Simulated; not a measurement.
Geometry relaxation, with input and output: Ge5H3 (part 4 of 4)

Continued. System: Ge5H3 (slab, 8 atoms in the cell). Method: DFT r2SCAN, scalar-relativistic, plane waves, PAW, spin-polarised; cutoff 500 eV, 7×7×1 k-mesh, Gaussian smearing of 0.05 eV, collinear spins. The structure derives from an entry of the Crystallography Open Database. The input holds or restrains some coordinates.

Geometry of the input (Å; fractional positions):
```
4.0128  0.0000  0.0000
0.0000  4.0128  0.0000
0.0000  0.0000  25.5873
H  0.5000  0.8215  0.3322
H  0.5000  0.1785  0.3322
Ge 0.5000  0.5000  0.3679
Ge 0.0000  0.5000  0.4233
Ge 0.0000  0.0000  0.4783
Ge 0.5000  0.0000  0.5337
Ge 0.5000  0.5000  0.5903
H  0.0000  1.0000  0.5528
```

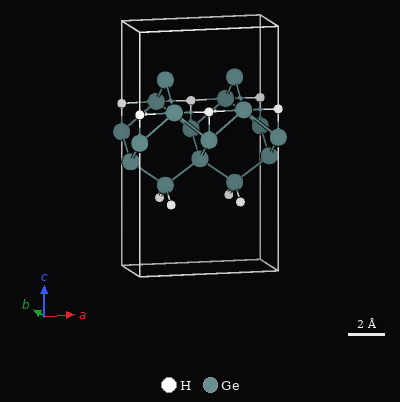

The geometry at step 3 of the log (ball-and-stick view of the 2 × 1 repeat of the cell, with the vacuum cut short, seen slightly off an axis).

## What the program printed, continued
```
--- Forces (eV/Å), atoms counted from 1 ---
  atom   1  H      0.00000000    -0.73709921     0.30794145
  atom   2  H      0.00000000     0.73709921     0.30794145
  atom   3  Ge     0.00000000     0.00000000    -0.36975098
  atom   4  Ge     0.00000000     0.00000000    -0.24506408
  atom   5  Ge     0.00000000     0.00000000    -0.00328420
  atom   6  Ge     0.00000000     0.00000000     0.00395242
  atom   7  Ge     0.00000000     0.00000000     0.00230782
  atom   8  H      0.00000000     0.00000000    -0.00403572
  max |Σ_I F_I| component: 8.16e-6 eV/Å
--- Band table (eV; the first three rows and the last of 32) ---
  k-point 0 ↑: bands = ["-26.7137", "-26.6791", "-26.6430", "-26.6346", "-26.6027", "-26.5219", "-26.4659", "-26.4221", "-26.4186", "-26.3676", "-26.2713", "-26.2661", "-26.2158", "-26.1950", "-26.1804", "-25.8397", "-25.7839", "-25.7297", "-25.7282", "-25.6611", "-25.5794", "-25.5544", "-25.5349", "-25.4451", "-25.4111", "-14.0343", "-12.7033", "-10.5845", "-8.4478", "-5.4631", "-4.1956", "-3.5420", "-3.1383", "-2.8817", "-2.0998", "-1.5241", "-1.4893", "0.3129", "0.6955", "1.0519", "1.2048", "2.2010", "3.0133", "3.0474", "3.4863"]
  k-point 1 ↑: bands = ["-26.7216", "-26.6688", "-26.6451", "-26.6370", "-26.6024", "-26.5181", "-26.4633", "-26.4246", "-26.4230", "-26.3652", "-26.2733", "-26.2628", "-26.2161", "-26.1944", "-26.1800", "-25.8393", "-25.7848", "-25.7294", "-25.7287", "-25.6582", "-25.5720", "-25.5559", "-25.5333", "-25.4530", "-25.4120", "-13.8854", "-12.6001", "-10.3970", "-8.5173", "-6.0974", "-4.4180", "-4.0226", "-3.4139", "-3.0773", "-2.4982", "-2.0554", "-0.9764", "0.5773", "1.1532", "1.6278", "2.0961", "2.3130", "3.1949", "3.4187", "3.5910"]
  k-point 2 ↑: bands = ["-26.7249", "-26.6640", "-26.6505", "-26.6416", "-26.6027", "-26.5090", "-26.4536", "-26.4310", "-26.4254", "-26.3660", "-26.2755", "-26.2585", "-26.2168", "-26.1928", "-26.1791", "-25.8384", "-25.7869", "-25.7287", "-25.7272", "-25.6548", "-25.5586", "-25.5549", "-25.5303", "-25.4644", "-25.4204", "-13.4689", "-12.3746", "-9.8496", "-8.7769", "-7.3312", "-5.7665", "-4.7754", "-3.3221", "-3.0641", "-2.5652", "-1.9989", "-1.1889", "0.4961", "1.4197", "1.6086", "2.4832", "3.2117", "3.6001", "4.1570", "4.4562"]
  k-point 15 ↓: bands = ["-26.7166", "-26.6861", "-26.6429", "-26.6409", "-26.6035", "-26.4910", "-26.4537", "-26.4366", "-26.4123", "-26.3794", "-26.2664", "-26.2271", "-26.2224", "-26.2072", "-26.1917", "-25.8238", "-25.8014", "-25.7309", "-25.7234", "-25.6549", "-25.5669", "-25.5444", "-25.5342", "-25.4591", "-25.4386", "-11.6564", "-10.8472", "-9.9416", "-9.4854", "-8.1962", "-7.5394", "-6.9930", "-4.7683", "-4.3873", "-3.8646", "-1.7967", "-1.3466", "-0.1700", "0.7553", "1.8113", "2.1485", "3.3615", "3.6697", "4.7800", "5.0614"]
--- Relaxed structure (5 steps of the walk, 5 accepted, 0 SCFs on fresh bases) ---
  F+E_penalty+E_count = -21558.50390660 eV   max|allowed force component| = 4.036e-3 eV/Å
  atoms:
    - { symbol: H, position: [0.5, 0.8214857833, 0.3321960464] }
    - { symbol: H, position: [0.5, 0.1785142167, 0.3321960464] }
    - { symbol: Ge, position: [0.5, 0.5, 0.36785014] }
    - { symbol: Ge, position: [0.0, 0.5, 0.42329764949999993] }
    - { symbol: Ge, position: [0.0, 0.0, 0.47639891001639156] }
    - { symbol: Ge, position: [0.5, 0.0, 0.5410836006338133] }
    - { symbol: Ge, position: [0.5, 0.5, 0.6009698823859291] }
    - { symbol: H, position: [0.0, 1.0, 0.5411079960387968] }
--- Löwdin populations: 8 sites ---
  site symbol       q [e]    m [muB]
     0      H      1.0348    -0.0006
     1      H      1.0348    -0.0006
     2     Ge     13.8365    -0.0005
     3     Ge     14.0000    -0.0014
     4     Ge     13.8563    -0.0057
     5     Ge     14.0450     0.0002
     6     Ge     14.0288    -0.0488
     7      H      0.9375     0.0009
  spilling = 0.003099 (of n_electrons = 73.000000)
```

## Trajectory as extended XYZ (Å, eV, eV/Å), 5 frames, from step=1 to step=5
```
8
Lattice="4.0128 0.0000 0.0000 0.0000 4.0128 0.0000 0.0000 0.0000 25.5873" Properties=species:S:1:pos:R:3:forces:R:3 step=1 energy=-21558.22826
H     2.0064    3.2965    8.5000    0.0000  -0.6473   0.2725
H     2.0064    0.7163    8.5000    0.0000   0.6473   0.2725
Ge    2.0064    2.0064    9.4123    0.0000   0.0000  -0.3510
Ge    0.0000    2.0064   10.8310    0.0000   0.0000  -0.1941
Ge    0.0000    0.0000   12.2373    0.0000   0.0000  -0.5560
Ge    2.0064    0.0000   13.6569    0.0000   0.0000   0.3185
Ge    2.0064    2.0064   15.1046    0.0000   0.0000   0.8082
H     0.0000    4.0128   14.1446    0.0000   0.0000  -0.5707
8
Lattice="4.0128 0.0000 0.0000 0.0000 4.0128 0.0000 0.0000 0.0000 25.5873" Properties=species:S:1:pos:R:3:forces:R:3 step=2 energy=-21558.42815
H     2.0064    3.2965    8.5000    0.0000  -0.7093   0.3002
H     2.0064    0.7163    8.5000    0.0000   0.7093   0.3002
Ge    2.0064    2.0064    9.4123    0.0000   0.0000  -0.3698
Ge    0.0000    2.0064   10.8310    0.0000   0.0000  -0.2850
Ge    0.0000    0.0000   12.2093    0.0000   0.0000  -0.0163
Ge    2.0064    0.0000   13.7499    0.0000   0.0000   0.5488
Ge    2.0064    2.0064   15.3036    0.0000   0.0000   0.0052
H     0.0000    4.0128   14.0157    0.0000   0.0000  -0.4833
8
Lattice="4.0128 0.0000 0.0000 0.0000 4.0128 0.0000 0.0000 0.0000 25.5873" Properties=species:S:1:pos:R:3:forces:R:3 step=3 energy=-21558.49633
H     2.0064    3.2965    8.5000    0.0000  -0.7407   0.3082
H     2.0064    0.7163    8.5000    0.0000   0.7407   0.3082
Ge    2.0064    2.0064    9.4123    0.0000   0.0000  -0.3491
Ge    0.0000    2.0064   10.8310    0.0000   0.0000  -0.1211
Ge    0.0000    0.0000   12.2070    0.0000   0.0000  -0.4822
Ge    2.0064    0.0000   13.8527    0.0000   0.0000   0.0810
Ge    2.0064    2.0064   15.3924    0.0000   0.0000  -0.0439
H     0.0000    4.0128   13.8205    0.0000   0.0000   0.2989
8
Lattice="4.0128 0.0000 0.0000 0.0000 4.0128 0.0000 0.0000 0.0000 25.5873" Properties=species:S:1:pos:R:3:forces:R:3 step=4 energy=-21558.50340
H     2.0064    3.2965    8.5000    0.0000  -0.7359   0.3078
H     2.0064    0.7163    8.5000    0.0000   0.7359   0.3078
Ge    2.0064    2.0064    9.4123    0.0000   0.0000  -0.3711
Ge    0.0000    2.0064   10.8310    0.0000   0.0000  -0.2468
Ge    0.0000    0.0000   12.1897    0.0000   0.0000   0.0965
Ge    2.0064    0.0000   13.8518    0.0000   0.0000   0.0057
Ge    2.0064    2.0064   15.3894    0.0000   0.0000  -0.0399
H     0.0000    4.0128   13.8552    0.0000   0.0000  -0.0598
8
Lattice="4.0128 0.0000 0.0000 0.0000 4.0128 0.0000 0.0000 0.0000 25.5873" Properties=species:S:1:pos:R:3:forces:R:3 step=5 energy=-21558.50391
H     2.0064    3.2965    8.5000    0.0000  -0.7371   0.3079
H     2.0064    0.7163    8.5000    0.0000   0.7371   0.3079
Ge    2.0064    2.0064    9.4123    0.0000   0.0000  -0.3698
Ge    0.0000    2.0064   10.8310    0.0000   0.0000  -0.2451
Ge    0.0000    0.0000   12.1898    0.0000   0.0000  -0.0033
Ge    2.0064    0.0000   13.8449    0.0000   0.0000   0.0040
Ge    2.0064    2.0064   15.3772    0.0000   0.0000   0.0023
H     0.0000    4.0128   13.8455    0.0000   0.0000  -0.0040
```

## Summary

```json
{"quantity": "outcome", "value": "converged under the restraints of the input"}
{"quantity": "electrons treated", "value": "73"}
{"quantity": "free energy", "value": "−21558.5039 eV"}
{"quantity": "work function, top face", "value": "5.31 eV"}
{"quantity": "work function, bottom face", "value": "3.91 eV"}
{"quantity": "Fermi energy", "value": "−0.845 eV"}
{"quantity": "gap on the k-point mesh", "value": "none (metallic)"}
{"quantity": "net moment of the cell", "value": "−0.06 μB"}
{"quantity": "integrated absolute moment", "value": "0.06 μB"}
{"quantity": "final volume", "value": "412.03 Å³"}
{"quantity": "work function (upper face)", "value": "5.31 eV"}
{"quantity": "largest force (length of the vector) at the end, held atoms and coordinates included", "value": "0.799 eV/Å"}
{"quantity": "hardware", "value": "2 threads of Intel Xeon (Sapphire Rapids), 32 GiB of memory available, shared host"}
{"quantity": "wall time", "value": "4.2 min (CPU time 8.2 min)"}
{"quantity": "peak memory", "value": "1.7 GiB"}
```

## Notes

The electronic state found may not be the lowest one. Warnings of the run: starting moments were lost or changed; the exchange-correlation potential is rough where the density is thin.
